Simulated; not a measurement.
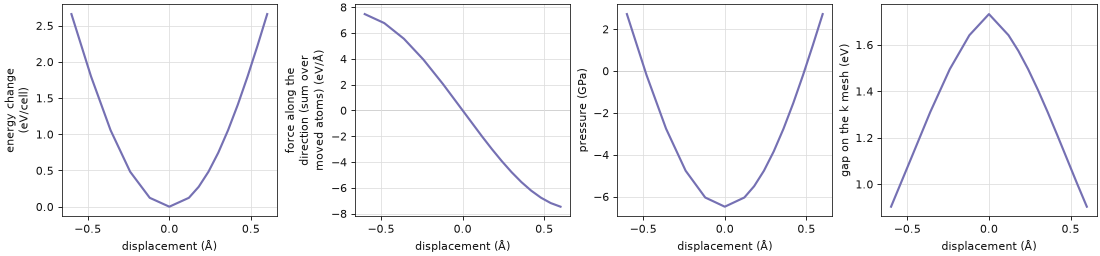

Caption: Energy change, force along the direction (sum over moved atoms), pressure and gap on the k mesh against displacement for GaN, space group F-43m (No. 216).

The points at displacement −0.48, −0.24, 0.12, 0.36 and 0.6 follow from computed ones by symmetry.

The energy rises on both sides of the starting structure, which is therefore a minimum along this path. The energy change is 2.66 eV/cell at displacement −0.60 Å and 2.66 eV/cell at 0.60 Å; the lowest computed point is at displacement 0.00 Å (0.00 eV/cell). The force along the direction (sum over moved atoms) falls from 7.5 eV/Å at displacement −0.60 Å to −7.5 eV/Å at 0.60 Å, and changes sign near 0.00 Å. The pressure goes from 2.714 GPa at displacement −0.60 Å to 2.714 GPa at 0.60 Å, not monotonically, with a low of −6.482 GPa at 0.00 Å, and changes sign near −0.49 Å and 0.49 Å. The gap on the k mesh stays open and runs from 0.903 eV at displacement −0.60 Å to 0.903 eV at 0.60 Å, with its largest value, 1.732 eV, at 0.00 Å.

Calculation: one atom of a crystal moved along a line, all else fixed, by plane-wave density functional theory with PAW datasets, free energies less that of the undisturbed cell, pressure positive in compression; scalar-relativistic. Level: LDA, no spin polarisation.

wave cutoff 420 eV; k mesh 6×6×6; occupations Gaussian; smearing width 0.05 eV; k shift (0, 0, 0) (mesh steps); start as given; moved atom 1; direction (0, 0, 1) (Cartesian unit vector).

Structure:
```xyz
8
Lattice="4.5070 0.0000 0.0000 0.0000 -4.5070 0.0000 0.0000 0.0000 -4.5070" Properties=species:S:1:pos:R:3 pbc="T T T"
Ga    0.0000   -2.2535   -2.2535
Ga    2.2535    0.0000   -2.2535
Ga    2.2535   -2.2535    0.0000
Ga    0.0000    0.0000    0.0000
N     3.3803   -3.3803   -3.3803
N     1.1268   -1.1268   -3.3803
N     1.1268   -3.3803   -1.1268
N     3.3803   -1.1268   -1.1268
```

Caveats: reference crystal is not relaxed.

Run times: 10 of the runs behind this (LDA single point; inputs of 8 atoms) took 2.7 to 5.7 s of wall time each (median 2.9 s), on 2 threads of AMD EPYC 9R45 (Zen 5) or Arm Neoverse V1. Launch command: `dft run input.yaml --threads 2 --pin off --max-ram 5120MiB --backend cpu --events-out ev --progress --plain --runs-dir out`. The hosts were shared, and the program was a development build.
